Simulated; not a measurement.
System: CaHCl, space group P4/nmm, 6 atoms in the cell, relaxed with r2SCAN+rVV10.

Space group P4/nmm:1 (No. 129). a = 3.799 Å, b = 3.799 Å, c = 6.808 Å, α = 90.00°, β = 90.00°, γ = 90.00°
```json
{"atom": "Ca", "site": "2c", "symmetry": "4mm", "x": "0.0000", "y": "0.5000", "z": "0.1936"}
{"atom": "H", "site": "2a", "symmetry": "-4m2", "x": "0.0000", "y": "0.0000", "z": "0.0000"}
{"atom": "Cl", "site": "2c", "symmetry": "4mm", "x": "0.0000", "y": "0.5000", "z": "0.6509"}
```

Method: PBE, built-in PAW set, no spin polarisation, no spin-orbit coupling, 6×6×4 k mesh, 420 eV cutoff, Fermi-Dirac smearing of 0.02 eV.

What will the density of states look like?

There is a gap; over the k points computed it is 3.77 eV (direct to within 0.02 eV). Within the window shown, the tallest peak of the filled states lies 2.2 eV under the valence-band top, at about 6.9 states per eV and cell.

LDA, GGA and most meta-GGA functionals understate gaps.

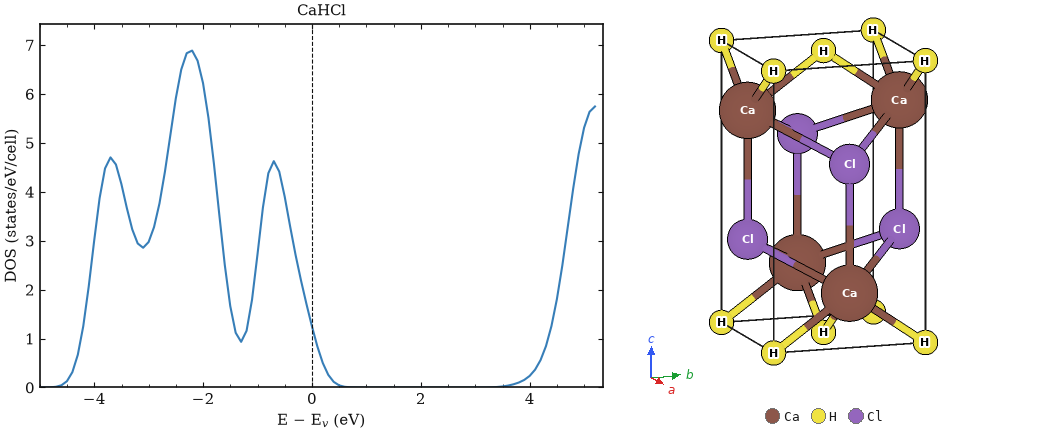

Density of states, beside the structure. Energies are counted from the top of the valence band. The DOS curve is built from the levels of the k mesh with Gaussians 0.55 eV wide, which also blur the band edges; ripples of that width can come from the mesh.

Timing: the PBE band structure behind this (6 atoms in its input) took 3.5 s on 2 threads of AMD EPYC 7R13 (Zen 3). Launch command: `dft run input.yaml --threads 2 --pin off --max-ram 18432MiB --backend cpu --events-out ev --progress --plain --runs-dir out`. The host was shared, and the program was a development build.
